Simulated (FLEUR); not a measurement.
**A series of single points on Ba**

System: Ba (Im-3m, 1 atom in the cell).
Method: Kohn-Sham DFT of a periodic cell, PBEsol, all-electron, no spin polarisation (FLEUR MaX-R8.1 (later development tree)).

The 5 runs differ only in the geometry, by an even scaling of the cell at fixed fractional positions. The structure derives from an entry of the Crystallography Open Database.

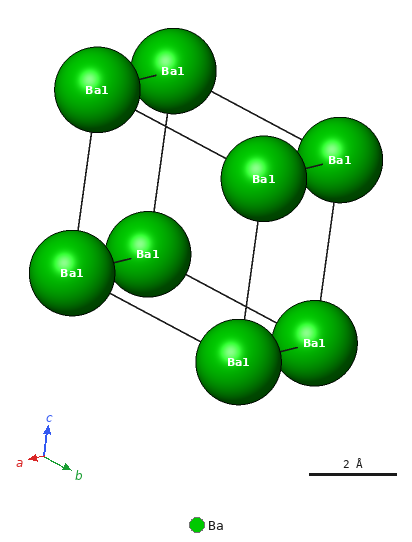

Figure 1. The structure of run 3 (spheres-only view of the cell of the calculation, seen slightly off an axis; atoms are numbered from 1 in the order of the input).

**Input of run 3**
```
<?xml version="1.0" encoding="UTF-8" standalone="no"?>
<fleurInput fleurInputVersion="0.39">
   <comment>
      Ba                                                                                                  
   </comment>
   <calculationSetup>
      <cutoffs Kmax="4.1" Gmax="12.7" GmaxXC="12.7" numbands="0"/>
      <scfLoop itmax="60" minDistance="0.00001" maxIterBroyd="15" imix="Anderson" alpha="0.05" precondParam="0.0" spinf="2.0" sdNocoIR="T"/>
      <coreElectrons ctail="T" frcor="F" kcrel="0" coretail_lmax="0"/>
      <xcFunctional name="PBEs" relativisticCorrections="F"/>
      <magnetism jspins="1"/>
      <soc l_soc="F" theta="0.0" phi="0.0" spav="F"/>
      <expertModes spex="0" secvar="F"/>
      <geometryOptimization l_f="F" forcealpha="1.0" forcemix="BFGS" epsdisp="0.00001" epsforce="0.00001"/>
      <ldaU l_linMix="F" mixParam="0.05" spinf="1.0"/>
   </calculationSetup>
   <cell>
      <bzIntegration valenceElectrons="20.0" mode="hist" fermiSmearingEnergy="0.00183747">
         <kPointListSelection listName="default-1"/>
         <!-- k-points included here -->
         <xi:include xmlns:xi="http://www.w3.org/2001/XInclude" href="kpts.xml"> </xi:include>
      </bzIntegration>
      <!-- symmetry operations included here -->
      <xi:include xmlns:xi="http://www.w3.org/2001/XInclude" href="sym.xml"> </xi:include>
      <bulkLattice scale="1.0">
         <bravaisMatrix>
            <row-1>   -4.7365985313098999     4.7365985313098999     4.7365985313098999</row-1>
            <row-2>    4.7365985313098999    -4.7365985313098999     4.7365985313098999</row-2>
            <row-3>    4.7365985313098999     4.7365985313098999    -4.7365985313098999</row-3>
         </bravaisMatrix>
      </bulkLattice>
   </cell>
   <atomSpecies>
      <species name="Barium (Ba)" element="Ba" atomicNumber="56">
         <mtSphere radius="2.66" gridPoints="879" logIncrement="0.015"/>
         <atomicCutoffs lmax="11" lnonsphr="8"/>
         <electronConfig flipSpins="F">
            <coreConfig>(1s1/2) (2s1/2) (2p1/2) (2p3/2) (3s1/2) (3p1/2) (3p3/2) (4s1/2) (3d3/2) (3d5/2) (4p1/2) (4p3/2)</coreConfig>
            <valenceConfig>(5s1/2) (4d3/2) (4d5/2) (5p1/2) (5p3/2) (6s1/2)</valenceConfig>
         </electronConfig>
         <energyParameters s="6" p="5" d="4" f="4"/>
         <lo type="SCLO" l="0" n="5" eDeriv="0"/>
         <lo type="HELO" l="1" n="6" eDeriv="0"/>
         <lo type="HELO" l="1" n="6" eDeriv="1"/>
         <lo type="HELO" l="2" n="5" eDeriv="0"/>
         <lo type="HELO" l="2" n="5" eDeriv="1"/>
         <lo type="SCLO" l="3" n="4" eDeriv="2"/>
      </species>
   </atomSpecies>
   <atomGroups>
      <atomGroup species="Barium (Ba)">
         <relPos label="                   1">.0000000000 .0000000000 .0000000000</relPos>
         <force calculate="T" relaxXYZ="TTT"/>
      </atomGroup>
   </atomGroups>
   <output dos="F" band="F" slice="F">
      <checks vchk="F" cdinf="F"/>
      <bandDOS minEnergy="-.5*Htr" maxEnergy="0.5*Htr" sigma="0.015" storeEVData="T"/>
      <vacuumDOS vacdos="F" integ="F" star="F" nstars="0" locx1="0.0" locy1="0.0" locx2="0.0" locy2="0.0" nstm="0" tworkf="0.0"/>
      <unfoldingBand unfoldBand="F" supercellX="1" supercellY="1" supercellZ="1"/>
      <plotting iplot="0" polar="F">
         <plot TwoD="T" vec1="  1.0  0.0  0.0" vec2="  0.0  1.0  0.0" vec3="  0.0  0.0  1.0" zero="  0.0  0.0  0.0" file="plot"/>
      </plotting>
      <chargeDensitySlicing numkpt="0" minEigenval="0.0" maxEigenval="0.0" nnne="0" pallst="F"/>
      <specialOutput eonly="F"/>
      <moessbauerParams electricFieldGradient="T" isomerShift="T" coreHyperfine="T" valenceHyperfine="T"/>
      <magneticCircularDichroism mcd="F" energyLo="-10.0" energyUp="0.0"/>
   </output>
  <!-- We include the file relax.xml here to enable relaxations (see documentation) -->
  <xi:include xmlns:xi="http://www.w3.org/2001/XInclude" href="relax.xml"> <xi:fallback/> </xi:include>
</fleurInput>
```

Lattice vectors (Å) and fractional positions of run 3:
```
  -2.506500    2.506500    2.506500
   2.506500   -2.506500    2.506500
   2.506500    2.506500   -2.506500
Ba  0.000000  0.000000  0.000000
```

Run 4 has the same physical settings and fractional positions; its lattice vectors (Å) are:
```
  -2.539484    2.539484    2.539484
   2.539484   -2.539484    2.539484
   2.539484    2.539484   -2.539484
```

**Results, with one run withheld**

```tsv
run	volume per atom (Å³)	free energy per atom, from the lowest run given (meV)
1	59.209	0.00
2	60.469	2.29
3	62.989	10.95
4	65.508	?
5	66.768	32.43
```

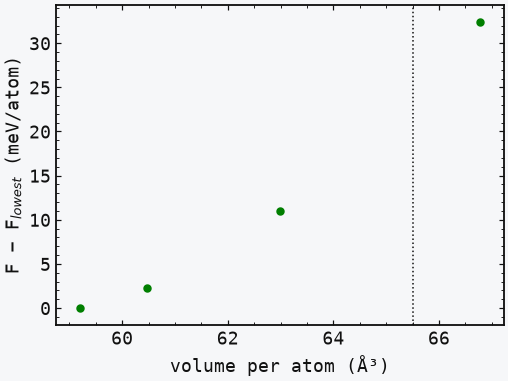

Figure 2. Free energy per atom of the runs given; the dotted line marks run 4.

Fit the runs given and predict run 4.

A quadratic polynomial in V^(−2/3) (the Birch–Murnaghan form), fitted to the 4 runs given, misses them by at most 0.02 meV per atom. With x = V^(−2/3) − 0.06367 Å⁻², it reads F = 7.8621 − 5684.7 x + 9.4806e+05 x² (meV per atom). At run 4 it gives 24.30 meV per atom, and the run itself gives 24.27. The fit has no minimum inside this range.

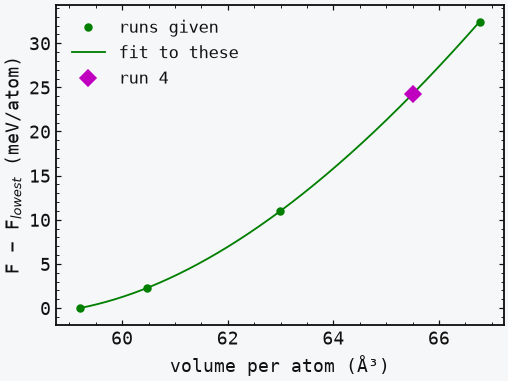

Figure 3. The fit and the withheld run.

**Output (run 4)**
```
Welcome to FLEUR        (www.flapw.de)
      MaX-Release 8.1          (www.max-centre.eu)

 ========== k-point set info ==========
 Selected k-point list: default-1
 k-point list type: mesh
 8 x 8 x 8
 Number of k points: 29

 ------------Calculation Setup---------------------------
 Number of MPI-tasks      :            1
 Number of PE/node        :            1
 Number of OMP-threads    :            1
 Most efficient MPI parallelization for:
           1          29
 Additional eigenvalue parallelization possible
 Number of basis functions:          574
 Approximate size of matrices (H+S) per k-point:         0.005 GB
 --------------------------------------------------------

 Iteration:     1   Distance:       2.77492659 me/bohr^3

 Iteration:     2   Distance:       2.61611338 me/bohr^3

 Iteration:     3   Distance:       0.48841088 me/bohr^3

 Iteration:     4   Distance:       0.05019275 me/bohr^3

 Iteration:     5   Distance:       0.04453384 me/bohr^3

 Iteration:     6   Distance:       0.00780205 me/bohr^3

 Iteration:     7   Distance:       0.00133742 me/bohr^3

 Iteration:     8   Distance:       0.00087611 me/bohr^3

 Iteration:     9   Distance:       0.00006942 me/bohr^3

 Iteration:    10   Distance:       0.00001974 me/bohr^3

 Iteration:    11   Distance:       0.00000346 me/bohr^3

 ********************************************************************
 Run finished successfully
 Stop message:
   all done
 ********************************************************************
```

Wall-clock times: PBEsol equation of state (4 runs), 20 to 26 s each; PBEsol band structure, 28 s. They ran on one thread of Arm Neoverse V2. Launch command of the longest: `inpgen -f crystal.txt -profile fastHighL; fleur_MPI; fleur_MPI (bands)`. This isn't a like-for-like benchmark. The hosts were shared, so the times are rough.
